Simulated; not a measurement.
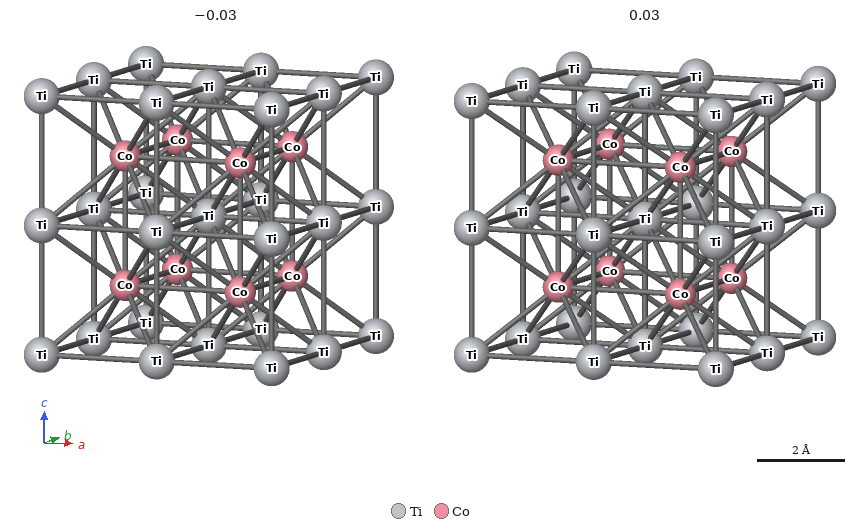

A crystal of TiCo (set up in Pm-3m), under uniaxial strain along a (b, c relaxed, atoms fixed by symmetry), with energies (extrapolated to zero smearing) counted from the relaxed crystal, which is the row at zero. The picture shows the first and the last member. A ball-and-stick model of the cell of the calculation, repeated 2 × 2 × 2 with one cell outlined, seen slightly off an axis.

Computed with an electronic-structure code: DFT PBE, scalar-relativistic, plane waves, PAW. Set-up: plane-wave cutoff 420 eV; k-point mesh 18 × 18 × 18; occupations gaussian; smearing width 0.1 eV; collinear spin; force threshold 0.008 eV/Å.

```json
{"strain": "−0.03", "energy (meV/atom)": "7.57", "a (Å)": "2.896", "b (Å)": "3.014"}
{"strain": "−0.02", "energy (meV/atom)": "3.33", "a (Å)": "2.926", "b (Å)": "3.004"}
{"strain": "−0.01", "energy (meV/atom)": "0.79", "a (Å)": "2.956", "b (Å)": "2.994"}
{"strain": "0.0", "energy (meV/atom)": "0.00", "a (Å)": "2.986", "b (Å)": "2.986"}
{"strain": "0.01", "energy (meV/atom)": "?", "a (Å)": "?", "b (Å)": "?"}
{"strain": "0.02", "energy (meV/atom)": "2.94", "a (Å)": "3.045", "b (Å)": "2.966"}
{"strain": "0.03", "energy (meV/atom)": "6.44", "a (Å)": "3.075", "b (Å)": "2.957"}
```

**One row is withheld. What does the calculation give there?**

A parabola through three neighbouring rows (0.0, 0.02, 0.03) gives, with Lagrange weights, (0.3333)(0.00) + (1.0000)(2.94) + (−0.3333)(6.44) = 0.79 meV/atom. The calculation gives 0.77 meV/atom (a = 3.015 Å, b = 2.976 Å). The estimate is 0.02 meV/atom too high. From the first member to the last: Ti–Ti 2.896 → 3.075 Å, Co–Co 2.896 → 3.075 Å, Co–Co 3.014 → 2.957 Å.

The whole series:

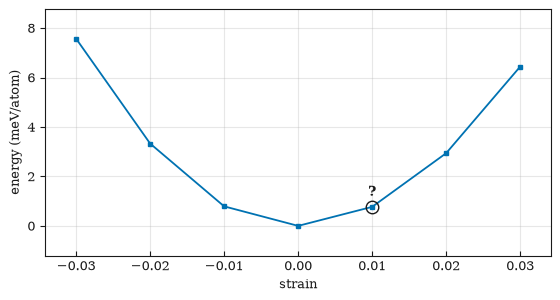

The cells carry a magnetic moment (0.9 to 0.9 μB per cell, summed over the sites, first to last member); only the order that this cell allows was tried.

Wall time of the runs with 2 atoms in the input, where recorded: PBE single point, 12 s on one thread of Intel Xeon 6975P-C (Granite Rapids); PBE cell relaxation (6 runs), 2.1 to 3.3 min each on one thread of Arm Neoverse V2. Launch command: `dft run input.yaml --threads 1 --pin off --max-ram 2560MiB --backend cpu --events-out ev --progress --plain --runs-dir out`. This isn't a like-for-like benchmark. The hosts were shared with other jobs. The program was a development build.
